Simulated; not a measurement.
Band-structure calculation of GeAs

System: GeAs (2 atoms in the cell).
Method: DFT with PBE, PAW plane waves, no spin polarisation.

The structure derives from an entry of the Crystallography Open Database. It belongs to a series of runs on one base structure; here: semilocal partner. Figures and captions count atoms from 1; the log counts them from 0 in places.

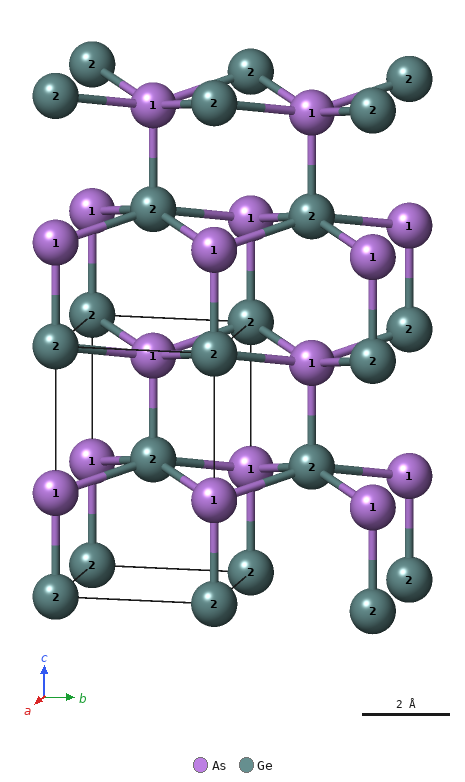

Fig. 1: The structure (ball-and-stick view of the cell 2 times as large as that of the calculation, set on its symmetry axes, repeated 1 × 2 × 2, seen slightly off an axis; atoms are numbered from 1 in the order of the input).

**Input**
```yaml
crystal:
  lattice:
    - [-1.87316524, 1.87316524, 2.9405921]
    - [1.87316524, -1.87316524, 2.9405921]
    - [1.87316524, 1.87316524, -2.9405921]
  atoms:
    - { symbol: As, position: [0.414, 0.414, 0.0] }
    - { symbol: Ge, position: [0.0, 0.0, 0.0] }
  symmetry: { tolerance: 0.0003 }
kpoints:
  mp_grid: { grid: [11, 11, 13], shift: [0, 0, 0] }
  band_path:
    path:
      - [0.0, 0.0, 0.0]
      - [0.0, 0.0, 0.5]
      - [0.25, 0.25, 0.25]
      - [0.0, 0.5, 0.0]
      - [0.0, 0.0, 0.0]
      - [0.5, 0.5, -0.5]
      - [0.35144312, 0.64855688, -0.35144312]
    npoints: 8
magnetization:
  spin_polarized: false
scf:
  occupations: { method: fermi_dirac }
  lower_state_search: "off"
  max_iter: 200
hamiltonian:
  pseudopotentials: { kind: paw }
  xc: pbe
basis:
  ecutwfc: 420
  fft_grid_basis: typed
output:
  forces: true
  stress: true
  eigenvalues: true
  bader: true
  populations: true
  elf: true
  write_potential: true
  volumetric_format: npy
  dos:
    e_range: [-12, 8]
    de: 0.05
    projected: { site_lists: { As: [As], Ge: [Ge] } }
checkpoint:
  read: saved_state
```

Run on 1 thread of an x86-64 CPU, shared host.

**Log**
```
Warning: crystal.symmetry: narrowed to the stabiliser of the k-point mesh — unitary ops 8 → 2; excluded 6 operations that carry a point of the 11×11×13 mesh (shift [0, 0, 0]) off the mesh (the run samples exactly the mesh kpoints.mp_grid names, as under crystal.symmetry.detect: false, and its converged state has the mesh's symmetry, not the crystal's; ε∞, the Born charges and the force constants of a linear response (`dielectric:` by the response, `phonons.method: dfpt`) are averaged over those of the crystal's operations that the state keeps within a tolerance, where `mesh_tensors`, `unaveraged_element` or `gamma_mean_max_change_ev_ang2` stands beside them; a row that `dielectric.field_direction` solves alone is averaged likewise, with nothing beside; a Γ-centred mesh of equal divisions is mapped onto itself by every operation and keeps the whole group, as does a half-shifted one under kpoints.further_shifts: images)
Warning: checkpoint.read: basis.xc_grid differs: saved 1, current 2 (points along each axis for each point of the dense box; where the key is left out runs that use forces, runs that use the stress, dielectric runs by a finite field, finite-displacement phonons, runs of phonons.displacement_patterns under a GGA or a meta-GGA, phonons by method: dfpt, dielectric runs by the response, runs on support functions, runs on PAW files under a meta-GGA or a hybrid on one, runs at kind: all_electron or under a hybrid on a GGA, runs under a text's formulas of a gradient, and runs on PAW files that evaluate rPW86 or Becke's exchange or LYP's correlation can take a finer level, which can go by the root key accuracy; a number is taken as typed: the saved number, typed, holds this deck to the state's level, where the deck is accepted there); the SCF iterates at this deck's level from the saved density; a trajectory continued from that state goes on on another energy surface; basis.xc_grid: 1, typed and accepted, keeps it on the saved one
Engine: dft, x86_64-unknown-linux-gnu
Pseudopotentials: kind: paw
Pseudopotential: As, paw, valence charge 15, recommended cutoff 420 eV (normal), As.paw
Pseudopotential: Ge, paw, valence charge 14, recommended cutoff 420 eV (normal), Ge.paw
Functional definition: PBE
  parameter kappa = 0.804
  parameter beta = 0.06672455060314922
  exchange = pbe_x(kappa = kappa, mu = beta*pi^2/3)
  correlation = pbe_c(beta = beta)
Crystal: 2 atoms, lattice volume = 41.271 Å³
Basis set: ecut = 420 eV, 813 PW (Γ), exchange–correlation on 54×54×54 points (8 copies of the dense FFT grid, shifted against one another)
Bands: 19, of which v1, the nominal top of the filled ones, is band 15 counted from 1 (14 counted from 0)
Symmetry: 2 space group operations
k-points: 432 of 1573 (time reversal used)
Non-local potential: As, projectors of the file, l = 0: 2, l = 1: 2, l = 2: 3, l = 3: 1
Non-local potential: Ge, projectors of the file, l = 0: 2, l = 1: 2, l = 2: 3, l = 3: 1
PAW form: soft (Blöchl's): semilocal exchange-correlation on the pseudo side does not see the compensation charge
PAW one-centre angular grid: As, 590 points (default); XC on 64 Gauss nodes
PAW one-centre angular grid: Ge, 590 points (default); XC on 64 Gauss nodes
Initial density: read from a saved state, or passed on in memory by an earlier SCF of this step, an earlier step, the calling program or the single point that the run made first
Initial wavefunctions: pseudopotential atomic-orbital guess
Functional: x = pbe(κ = 0.804, μ = 0.2195149727645171), c = pbe(β = 0.06672455060314922)
iter 1 solved again at ethr=6.97e-7 eV; its pass at ethr=3.10e-3 eV (dr2=2.02e-4 eV) is discarded
SCF iter   1: F=—  HF=-9150.997698 eV  |F-HF|=—  |Δ(HF+E_count)|=         —  Δρ=7.05e-4  dr2=1.97e-4  ethr=6.97e-7  ⟨swp⟩=2.7  Hψ=53574  notcnv=0
preconditioner: auto → Kerker (q_TF=auto, 2.572 Å⁻¹)  [metal: Δε(μ)=0.002 eV  Ē_g=20.511 eV  σ=0.100 eV  W_gap=0.01  n_scr=14 (ndim 8)  ℏωp=25.2 eV  f_vac=0.000  D(μ)=0.54/eV (n_scr^D=0)]
SCF iter   2: F=—  HF=-9150.997762 eV  |F-HF|=—  |Δ(HF+E_count)|=   6.47e-5  Δρ=4.41e-4  dr2=8.55e-5  ethr=6.80e-7  ⟨swp⟩=1.0  Hψ=8208  notcnv=0
SCF iter   3: F=—  HF=-9150.997808 eV  |F-HF|=—  |Δ(HF+E_count)|=   4.57e-5  Δρ=9.58e-5  dr2=4.14e-6  ethr=2.95e-7  ⟨swp⟩=2.0  Hψ=10296  notcnv=0
SCF iter   4: F=—  HF=-9150.997809 eV  |F-HF|=—  |Δ(HF+E_count)|=   8.35e-7  Δρ=4.85e-5  dr2=1.07e-6  ethr=1.43e-8  ⟨swp⟩=2.0  Hψ=14490  notcnv=0
SCF iter   5: F=-9150.997809 eV  HF=-9150.997809 eV  |F-HF|=1.66e-8  |Δ(HF+E_count)|=   2.50e-7  Δρ=1.15e-5  dr2=5.68e-8  ethr=3.45e-10  ⟨swp⟩=5.8  Hψ=48798  notcnv=0
SCF 1 converged in 5 iterations: F = -9150.997809 eV  dr2 = 5.68e-8
  greatest PAW one-centre occupation: 0.999 electrons in one spin orbital (limit 2), on the As atom at site 0 (counted from 0), in its partial waves of l = 2
NSCF: frozen V_eff on 49 k-points
SCF converged after 5 iterations
Free energy (F): -9150.997809 eV
Harris-Foulkes:  -9150.997809 eV  (|F-HF|=1.66e-8)
Internal energy: -9150.979389 eV  (E = F + TS)
E sigma→0 (E₀):  -9150.988599 eV
Entropy (-TS):   -0.018420 eV (-9.210 meV/atom)
Fermi energy:    10.218430 eV
--- Per-component energies (eV) ---
  E_band       = -357.270819
  E_kinetic    = 213.543879
  E_local      = -3905.438961  (includes V_loc(G=0)·N_el)
  E_nonlocal   = -253.861501
  E_hartree    = 1904.664961
  E_xc         = -154.779965
  E_vxc        = -143.806107  (∫ρ·V_xc dr)
  E_paw        = -3852.986330  (= ΣΔE_a)
  E_vpaw       = -77.036443  (= ΣTr[D̂ρ^β])
  E_aug_tail   = 0.000286  (compensation charges beyond the density's cutoff)
  E_ewald      = -3102.121759
  E_smearing   = -0.018420  (= −TS)
  E_closure    = 0.000000  (closes the sum)
  Σ components = -9150.997809   (vs F -9150.997809, Δ=0.00e0)
--- Forces (eV/Å), atoms counted from 1 ---
  atom   1  As     0.00044898     0.00044898     0.57972430
  atom   2  Ge    -0.00044407    -0.00044407    -0.57971461
  max |Σ_I F_I| component: 9.69e-6 eV/Å
--- Stress (GPa, compression-positive) ---
       -0.718131      -0.039737       0.020147
       -0.039737      -0.718131       0.020147
        0.020146       0.020146       6.417127
  P = ⅓ Tr σ = 1.6603 GPa (16.603 kbar)
--- Band table (eV; the first three rows and the last of 432) ---
  k-point 0: bands = ["-25.4049", "-25.4024", "-25.3841", "-25.3817", "-25.3816", "-14.4187", "-14.4174", "-14.4088", "-14.3967", "-14.3966", "-3.6031", "7.5199", "9.3142", "9.3145", "9.3333", "14.2017", "14.5398", "14.5399", "16.3264"]
  k-point 1: bands = ["-25.4049", "-25.4021", "-25.3840", "-25.3817", "-25.3816", "-14.4194", "-14.4166", "-14.4086", "-14.3969", "-14.3963", "-3.4923", "6.7191", "9.0521", "9.0763", "10.3436", "14.0895", "14.3305", "14.4073", "16.8304"]
  k-point 2: bands = ["-25.4051", "-25.4015", "-25.3838", "-25.3819", "-25.3813", "-14.4217", "-14.4143", "-14.4080", "-14.3976", "-14.3951", "-3.1639", "5.6136", "8.4419", "8.4682", "11.8693", "12.8942", "13.8263", "14.6689", "17.5435"]
  k-point 431: bands = ["-25.4042", "-25.4028", "-25.3846", "-25.3797", "-25.3796", "-14.4199", "-14.4192", "-14.4168", "-14.3889", "-14.3887", "-1.0163", "2.0582", "6.0593", "7.3326", "7.9805", "13.8589", "17.8510", "18.1398", "19.5895"]
--- Löwdin populations: 2 sites ---
  site symbol       q [e]
     0     As     15.0107
     1     Ge     13.9323
  spilling = 0.001966 (of n_electrons = 29.000000)
--- Bader charges: 2 sites ---
  site symbol  charge [e]  shift [e]
     0     As     -0.3750     0.0001
     1     Ge      0.3750     0.0001
  estimated error of the sums over rays = 3.4e-4 e
```

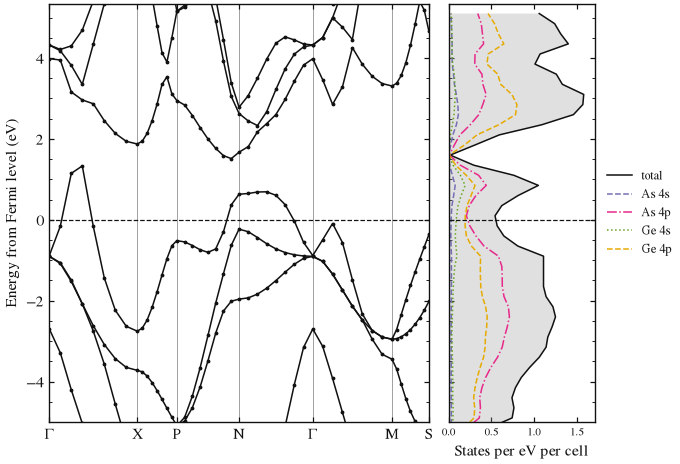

Fig. 2: Band structure along Γ–X–P–N–Γ–M–S and density of states (projected on Löwdin-orthogonalised atomic shells), with energies from the Fermi level. Bands cross the Fermi level: a metal at this level of theory.

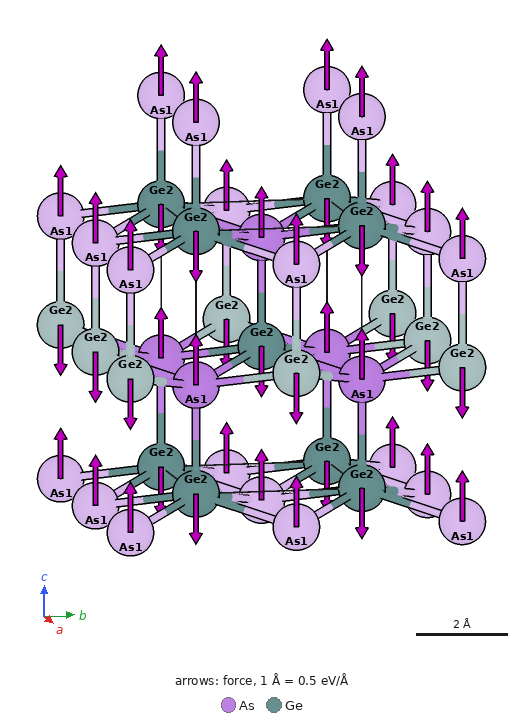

Fig. 3: Forces on the atoms as pink arrows (ball-and-stick view of the cell 2 times as large as that of the calculation, set on its symmetry axes, seen slightly off an axis; neighbours outside the cell are drawn fainter; atoms are numbered from 1 in the order of the input). The largest act on As1 (0.58 eV/Å); Ge2 (0.58 eV/Å). The geometry is not a stationary point of this energy.

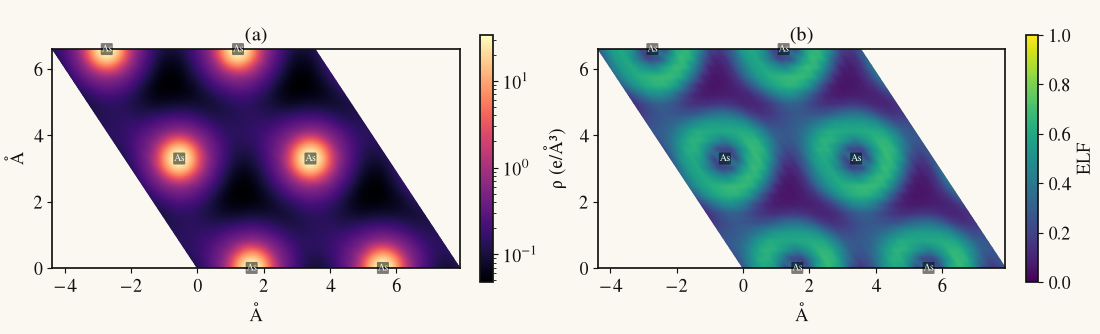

Fig. 4: (a) valence pseudo-density; (b) electron localisation function on the plane of lattice vectors 2 and 3 of the input at fractional height 0.414 along vector 1, 2 × 2 cells, interpolated from points about 0.3 Å apart. The plane passes within 0.2 Å of As sites. The density in this plane falls to 0.05 e/Å³ at its lowest. The fields are smooth PAW fields, not the true ones close to the nuclei.

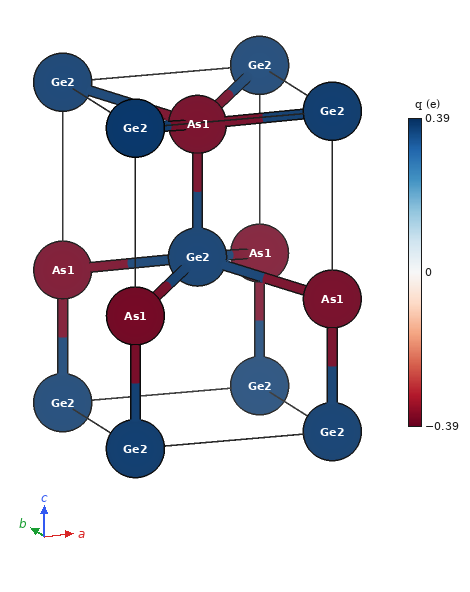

Fig. 5: Bader charges, as the colour of each atom (ball-and-stick view of the cell 2 times as large as that of the calculation, set on its symmetry axes, seen slightly off an axis; atoms are numbered from 1 in the order of the input). By element: As −0.38 and Ge +0.38 e.

**Results in brief**

- outcome: converged
- space group (tolerance 0.01 Å): I4mm (107)
- electrons treated: 29
- free energy: −9150.9978 eV
- Fermi energy: 10.218 eV
- pressure: 1.66 GPa
- electronic character: metal
- largest force (length of the vector): 0.580 eV/Å
- wall time: 33 s
- peak memory: 0.66 GiB

**Remarks**

The program warns: the k-point mesh lowers the symmetry that the run can use.
